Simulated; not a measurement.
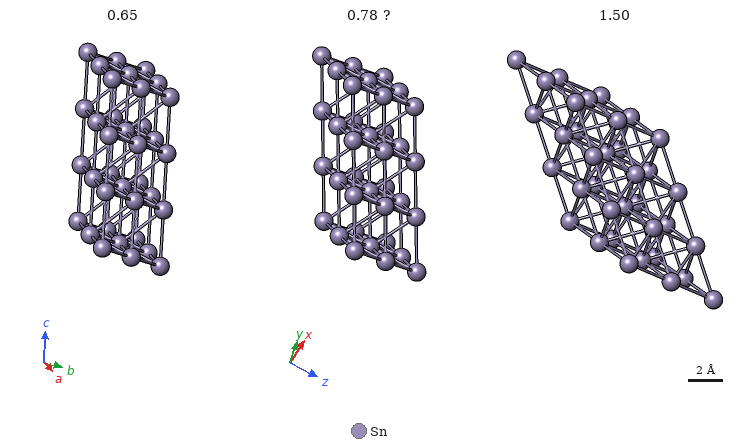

A scan of solid Sn (Im-3m): the ratio of the cell's length along z to its lengths across, counted as 1 for the reference, is changed at fixed volume (a tetragonal or Bain path), with the atoms kept at their fractional coordinates. x, y and z are the Cartesian axes of the input. A ball-and-stick model of the cell of the calculation, repeated 2 × 2 × 3 with one cell outlined, seen slightly off an axis.

Method: DFT r2SCAN, scalar-relativistic, plane waves, PAW. (plane-wave cutoff 500 eV; k-point mesh 20 × 20 × 20; occupations gaussian; smearing width 0.15 eV; no spin polarisation). Energies (free energies at the smearing named) are counted from the cell as listed in its source, which wasn't relaxed.

| axial ratio over its reference value | energy change (meV/atom) |
| --- | --- |
| 0.650 | 137.1 |
| 0.707 | 35.8 |
| 0.780 | ? |
| 0.850 | −16.3 |
| 0.920 | −8.7 |
| 0.960 | −2.2 |
| 1.000 | 0.0 |
| 1.050 | −1.2 |
| 1.100 | −4.6 |
| 1.200 | −5.5 |
| 1.300 | −4.7 |
| 1.414 | −1.0 |
| 1.500 | −3.0 |

**Estimate the missing energy from the other rows, and compare with the calculation.**

A straight line between the two neighbours gives 9.2 meV/atom. A cubic through the four nearest rows (0.650, 0.707, 0.850, 0.920) gives, with Lagrange weights, (−0.2324)(137.1) + (0.7338)(35.8) + (0.6636)(−16.3) + (−0.1650)(−8.7) = −15.0 meV/atom. The calculation gives −11.1 meV/atom, so the cubic is 3.9 meV/atom too low and the straight line 20.3 meV/atom too high, as the curve bends upwards here.

The whole profile:

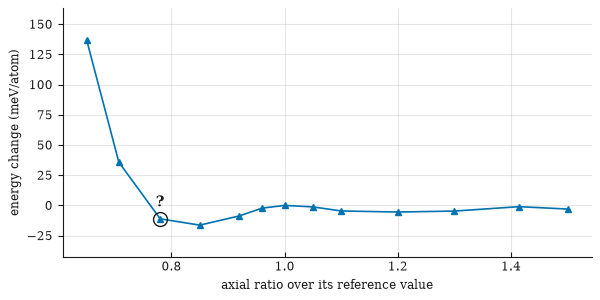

Cost: 12 of the runs behind this (r2SCAN single point) took 38 to 59 s of wall time each (median 44 s), on one thread of Intel Xeon at 2.5 GHz (Skylake/Cascade Lake). Launch command: `dft run input.yaml --threads 1 --pin off --max-ram 2560MiB --backend cpu --events-out ev --progress --plain --runs-dir out`. The hosts were shared, and the program was a development build.
